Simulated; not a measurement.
A series of calculations on Al

**1. Relaxation**

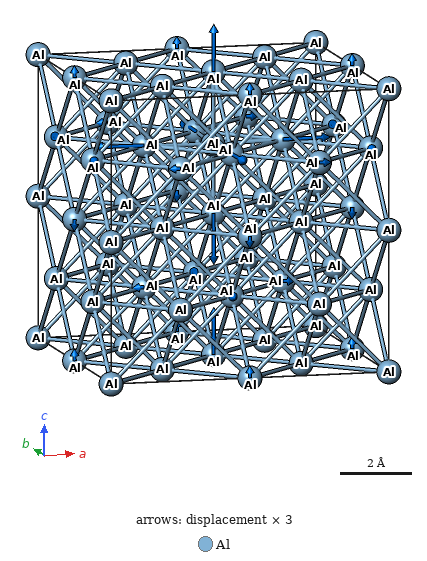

A relaxation of a defect cell of composition Al. The starting structure is drawn; blue arrows show the displacements, 3 times their true length.

Style: ball-and-stick. Shown: the cell of the calculation (origin shifted), slightly off an axis.

It is an interstitial Al in Fm-3m Al. The run was meant to prepare an end point of a later path (interstitial hop) calculation, from a guessed geometry; whether the relaxed structure still is that end point isn't judged here.

Computed with DFT PBE, scalar-relativistic, plane waves, PAW. Settings: plane-wave cutoff 420 eV; k-point mesh 2 × 2 × 2; occupations gaussian; smearing width 0.1 eV; no spin polarisation; atoms relaxed in a fixed cell; force threshold 0.03 eV/Å; at most 60 steps.

Question: What did the optimiser do to the structure, and how much energy did it gain?

Answer: The atom that moves furthest is an Al atom (0.50 Å along −c). The lattice vectors keep their values. Among the contacts that change: Al–Al 2.865 → 3.567 Å, Al–Al 2.865 → 3.537 Å, Al–Al 1.981 → 2.498 Å, Al–Al 2.011 → 2.501 Å. Over 4 accepted moves (5 points after the start) the energy falls by 7.991 eV per cell of the calculation. Largest force component: 8.3 eV/Å at the start, 0.0092 eV/Å at the end. 1 step only repeated the SCF at the same geometry. Cost: 29 s on 2 threads of Intel(R) Xeon(R) Platinum 8488C (Sapphire Rapids), with other jobs on the host, peak memory 1.1 GiB.

Limits of the set-up: the k-point mesh may be coarse for a cell with partly filled bands; the periodic images lie only 8.1 Å apart, so the values are limited by the cell's size.

**2. Relaxation**

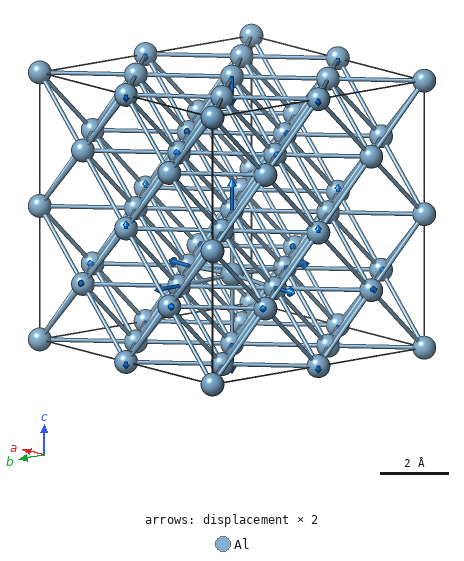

This is a relaxation of a defect cell of composition Al. The starting structure is drawn; blue arrows show the displacements, 2 times their true length.

Style: ball-and-stick. Shown: the cell of the calculation (origin shifted), from a free direction.

It is an interstitial Al in Fm-3m Al. The run was meant to prepare an end point of a later path (interstitial hop) calculation, from a guessed geometry; whether the relaxed structure still is that end point isn't judged here.

Theory: DFT PBE, scalar-relativistic, plane waves, PAW. Settings: plane-wave cutoff 420 eV; k-point mesh 2 × 2 × 2; occupations gaussian; smearing width 0.1 eV; no spin polarisation; atoms relaxed in a fixed cell; force threshold 0.03 eV/Å; at most 60 steps.

### Describe the change and its energy.

Over 4 accepted moves (5 points after the start) the energy falls by 8.105 eV per cell of the calculation. The largest force component goes from 9.5 to 0.0082 eV/Å. 1 step only repeated the SCF at the same geometry. The largest move is that of an Al atom, 0.49 Å along +c. The cell doesn't change. Near-neighbour distances that change, for instance: Al–Al 2.865 → 3.553 Å, Al–Al 1.943 → 2.501 Å, Al–Al 1.996 → 2.505 Å, Al–Al 2.048 → 2.505 Å. Among the angles between lasting bonds that change: Al–Al–Al 175.1° → 179.3°, Al–Al–Al 93.4° → 90.3°, Al–Al–Al 87.1° → 89.6°.

Limits of the set-up: the k-point mesh may be coarse for a cell with partly filled bands; the periodic images lie only 8.1 Å apart, so the values are limited by the cell's size.

**3. Path**

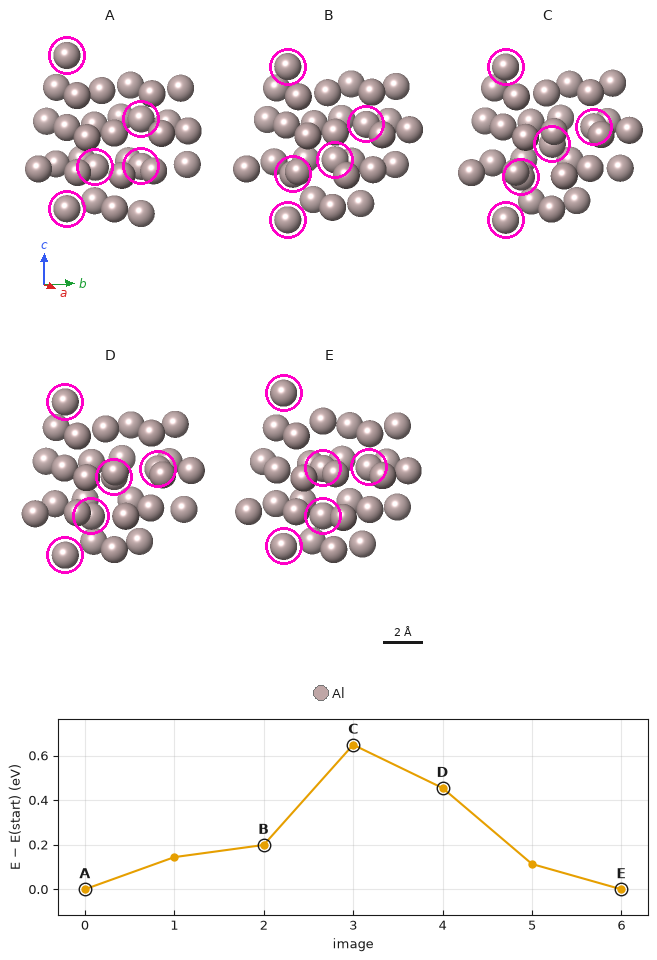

NEB run on Al with an interstitial Al (33 atoms in the cell). Images are numbered from 0 (start) to 6 (end). Frames A to E are images 0, 2, 3, 4, 6. The picture is a spheres-only view of the atoms within 5.0 Å of the middle of the path, seen slightly off an axis. The atoms that move most are ringed.

All numbers below come from an electronic-structure code, DFT PBE, scalar-relativistic, plane waves, PAW. Run with plane-wave cutoff 420 eV; k-point mesh 2 × 2 × 2; Gaussian smearing 0.1 eV; 5 movable images; climbing image; force threshold 0.03 eV/Å; iteration limit 80; starting path by straight interpolation.

Q: Read off the barrier and say what moves.

A: The two ends have the same energy, and the highest point, image 3, lies 0.65 eV above the start. An Al atom travels furthest, 2.90 Å from end to end, along [0 −1 1], on a path that bends up to 0.71 Å away from the straight line. At the highest image its nearest neighbour (Al) is 2.38 Å away, against 2.50 Å at the start, and the surrounding atoms stand up to 0.93 Å off the mean of their end positions. The band converged in 31 iterations, with a climbing image at the top.

Limits of the set-up: the k-point mesh may be coarse for a cell with partly filled bands; the periodic images lie only 8.1 Å apart, so the values are limited by the cell's size.

The run took 22 min on 2 threads of Intel(R) Xeon(R) Platinum 8488C (Sapphire Rapids) (shared host), peak memory 2.1 GiB.
